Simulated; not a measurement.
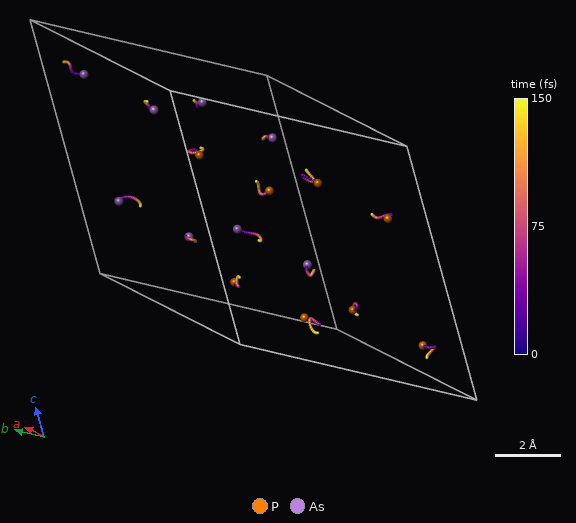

First-principles dynamics of a 16-atom cell of AsP (set up in R3m), 150 fs long. Dots mark each atom's position at evenly spaced times, coloured by time; spheres stand at the starting positions. Seen from a free direction in the reduced simulation cell.

Method: DFT PBE+D3(BJ), scalar-relativistic, plane waves, PAW. Run with plane-wave cutoff 420 eV; k-point mesh 2 × 2 × 2; Fermi-Dirac smearing 0.224 eV; volume 1.1 times that of the reference crystal; constant energy (NVE); velocities drawn for 2600 K; time step 6 fs.

Describe the motion.

Answer. In the second half of the run the atoms are, in the root-mean-square, this far from where they began (common drift taken out): As 0.63 Å, P 0.45 Å. The run lasts only 150 fs, too short to tell vibration from diffusion. The total energy stays between −0.068 and 3 meV per atom of its start. A straight-line fit has a slope that amounts to +0.87 meV per atom over 150 fs (0.6 % of the mean kinetic energy), and the ripple about it is 1.1 % of the kinetic energy's fluctuation. With a drift under 2 % and a ripple under 7 %, the integration is accurate. The time step of 6 fs is long for the fastest vibrations here (lightest element phosphorus).

Limits of the set-up: the k-point mesh is coarse for a cell with partly filled bands.

Time and hardware: the PBE+D3(BJ) dynamics run behind this (16 atoms in its input) took 2.3 min (wall time) on 4 threads (processor not recorded). Command: `dft run input.yaml --threads 4 --pin off --max-ram 5120MiB --backend cpu --events-out ev --progress --plain --runs-dir out`. The program was a development build.
